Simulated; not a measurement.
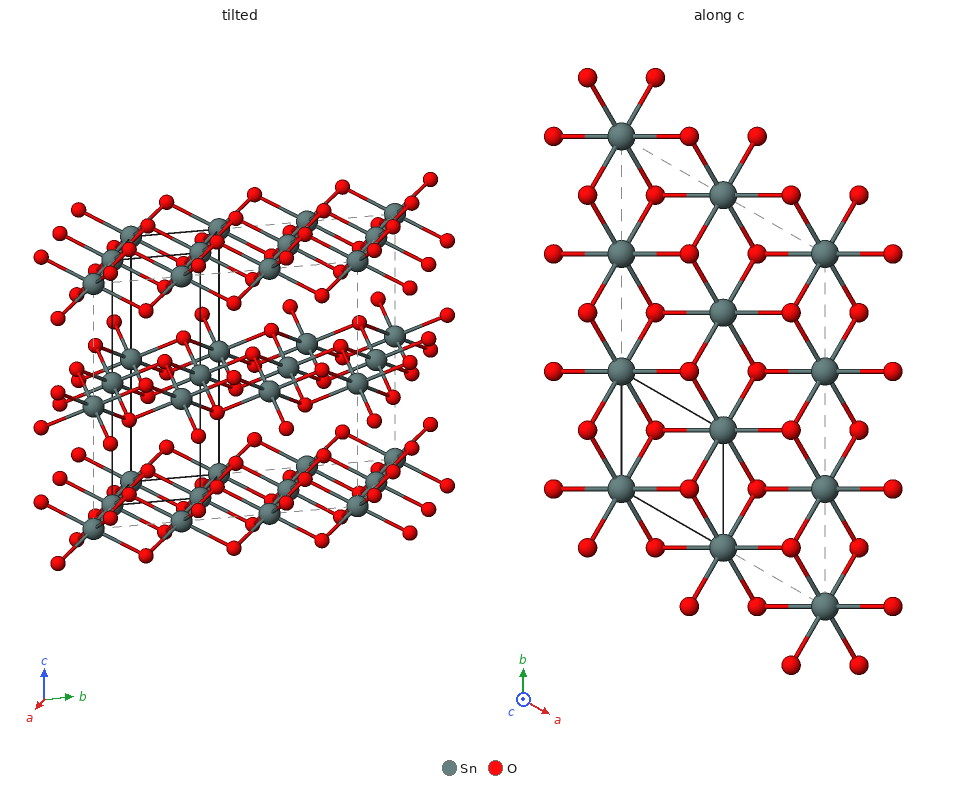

A ball-and-stick rendering, viewed slightly off an axis and along the c axis. Solid lines give the conventional unit cell, repeated here 2×3×1 times. A few atoms beyond the faces are included. Cell: a = 3.212 Å, b = 3.212 Å, c = 8.791 Å, α = 90.00°, β = 90.00°, γ = 120.00°.

In words:

Chemical formula SnO$_{2}$. It is primitive hexagonal, space group P6_3/mmc (No. 194). One cell contains 2 Sn, 4 O, 6 atoms in all. The neighbours of Sn are six O in a distorted octahedral arrangement at about 2.0 Å. O bonds to three Sn in a trigonal pyramidal arrangement at about 2.0 Å. The contacts within bonding distance build SnO2 layers parallel to (001).

The initial geometry was a structure listed in the Materials Project. The cell was then strained or its atoms displaced on purpose. It was run through an electronic-structure code as a DFT input.

At this level of theory the cell isn't at rest (compressed, at 18 GPa and forces up to 1.9 eV/Å), so its distances can differ from those at equilibrium, the more so the softer the solid.

Time and hardware: the PBE+D3(BJ) single point behind this (6 atoms in its input) took 6.8 s of wall time on one thread of Arm Neoverse V1, with a peak memory of 0.39 GiB. The host was shared with other jobs. The program was a development build.
